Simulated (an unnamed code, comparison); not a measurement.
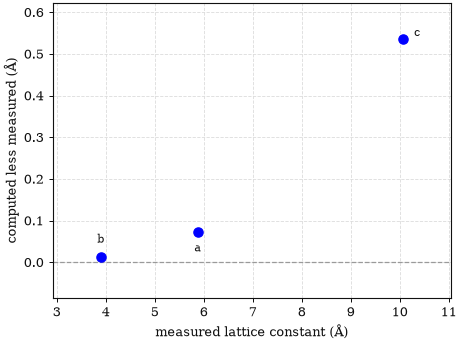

The figure shows the comparison of calculated and measured values of the lattice constant for HfTe₃ (monoclinic ZrSe3-type), space group P2_1/m (No. 11). The deviations are plotted against the measured values.

How it was computed, with the unnamed code: density functional and related methods for the ideal system with static nuclei, beside a published experiment.

measurement temperature 295 K; method PBE; wave cutoff 420 eV; k mesh 6x10x4.

The measurement: powder XRD, Rietveld refinement; powder.

How well does the calculation follow the measurement?

The mean deviation, computed less measured, is 0.21 Å and the mean absolute deviation 0.21 Å; every computed value is too high.

Which value is missed most?

The largest miss is that of c: 10.60 computed against 10.06 Å measured.

Notes kept with the whole set of runs made for this paper; some concern runs or levels that aren't shown here:
- The PBE+D3(BJ) cell is sensitive to the k mesh: b moves from 3.747 to 3.832 Å between the 4×6×2 mesh of the earlier, looser relaxation and the final 6×10×4 mesh; a still denser mesh was not tried.
- Cells, moduli and phonons were computed without spin-orbit coupling.

Cost: 7 of the runs behind this (unnamed code; inputs of 8 atoms) took 7.2 s to 5.9 min of wall time each (median 3.2 min), on 4 threads of Intel Xeon Platinum 8488C (Sapphire Rapids). For example: PBE+D3(BJ) single point, 7.2 s; PBE+D3(BJ) cell relaxation (2 runs), 88 s to 4 min each; PBE cell relaxation, 5.9 min. Each time covers all that its run computed. The hosts were shared, and the unnamed code was a development build.
